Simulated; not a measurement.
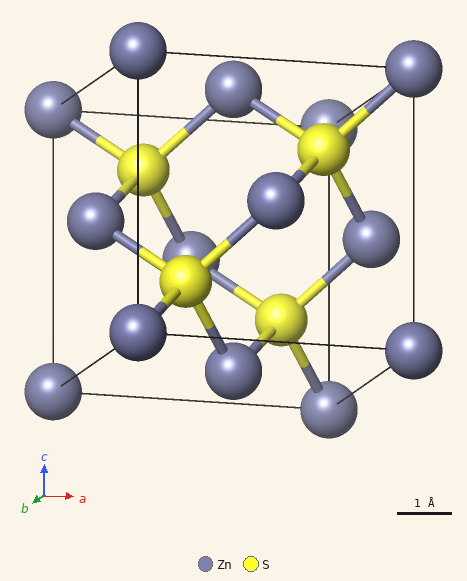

Normal modes of a crystal of ZnS relaxed at 2 GPa, at the zone centre. The picture is a ball-and-stick view of the conventional cell (4 times the calculation's cell), seen from a free direction. Lengths and directions refer to the drawn axes.

Computed with an electronic-structure code, DFT PBE, scalar-relativistic, plane waves, PAW.

Input
```yaml
crystal:
  lattice:
    - [0.0, 2.697336371, 2.697336371]
    - [2.697336371, 0.0, 2.697336371]
    - [2.697336371, 2.697336371, 0.0]
  atoms:
    - { symbol: Zn, position: [0.0, 0.0, 0.0] }
    - { symbol: S, position: [0.75, 0.75, 0.75] }
basis:
  ecutwfc: 420
kpoints:
  mp_grid: { grid: [10, 10, 10] }
hamiltonian:
  xc: pbe
scf:
  occupations: { method: fixed }
output:
  eigenvalues: true
phonons:
  method: dfpt
  dielectric: true
  rigid_motions: translations
  eigenvectors: true
```

Command:
```bash
dft run input.yaml --threads 1 --pin off --max-ram 3072MiB --backend cpu --events-out ev --progress --plain --runs-dir out
```

Frequencies are those without the non-analytic (LO–TO) term.

List the optical modes.

Answer. The calculation's cell holds 2 atoms, so there are 3 optical modes, in 1 level. The optical modes span T₂. No level is unstable.

| level | symmetry | frequency (cm⁻¹) | activity |
| --- | --- | --- | --- |
| 1 | T₂ | 273 | infrared- and Raman-active |

The modes drawn as arrows (one member of each degenerate set):

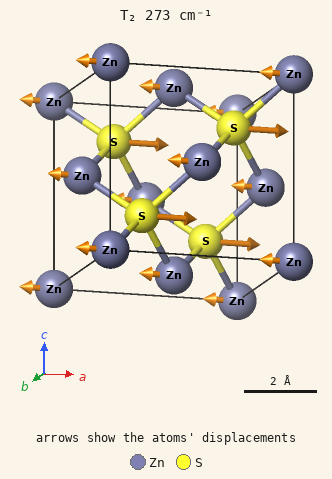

Run time: the PBE phonon run behind this needed 2.7 min of wall time on one thread of Intel Xeon at 2.5 GHz (Skylake/Cascade Lake), with a peak memory of 0.66 GiB. The host was shared with other jobs. The program was a development build.
